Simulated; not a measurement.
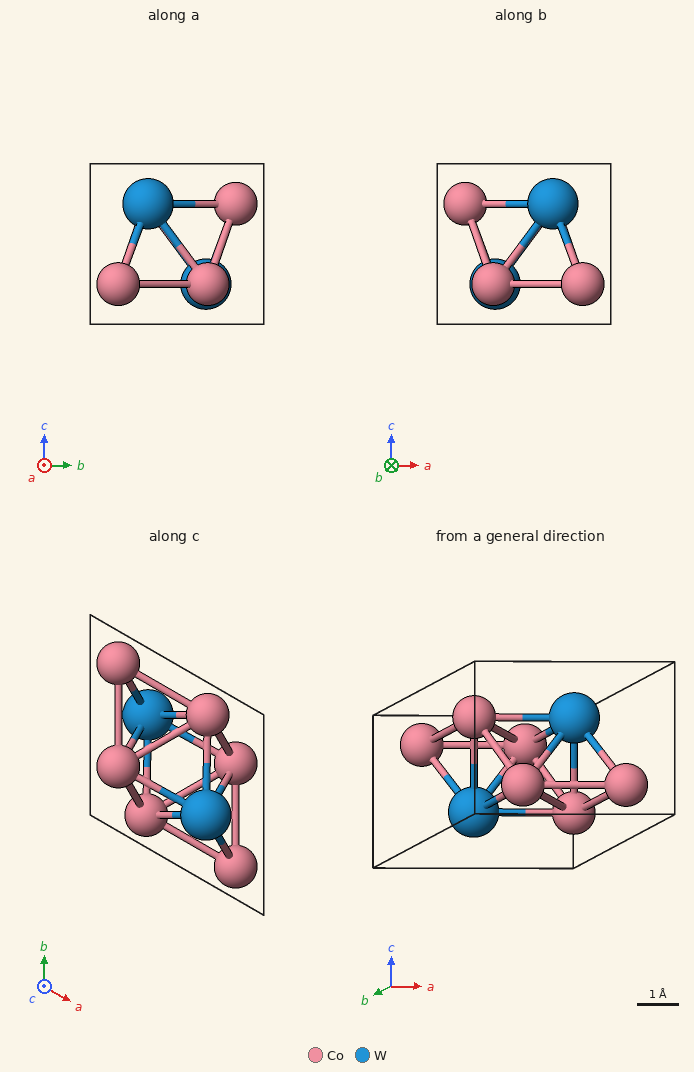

Ball-and-stick representation of a periodic structure, projected along the a axis, along the b axis, along the c axis and from a general direction. Lines trace the edges of the conventional unit cell.

Lattice parameters: a = 5.003 Å, b = 5.003 Å, c = 4.013 Å, α = 90.00°, β = 90.00°, γ = 120.00°.

Read off the composition.

Answer. Co₃W. The cell holds 6 Co, 2 W, counting shared atoms by their share.

Space group?

Answer. P6_3/mmc (No. 194), with Co on 6h and W on 2c.

What extended units do the bonds make?

Answer. The bonds build a three-dimensional framework.

Origin of the cell: a structure as deposited in the Crystallography Open Database. Earlier steps of the study, as a rule a relaxation of our own, may have changed the cell and positions, so they can lie some per cent off the listed ones. A calculation with the program used it as input.

Run time: the LDA phonon run behind this took 4 min on 4 threads of virtual AMD Turin (Zen 5), with a peak memory of 5.4 GiB. The host was shared, and the program was a development build.
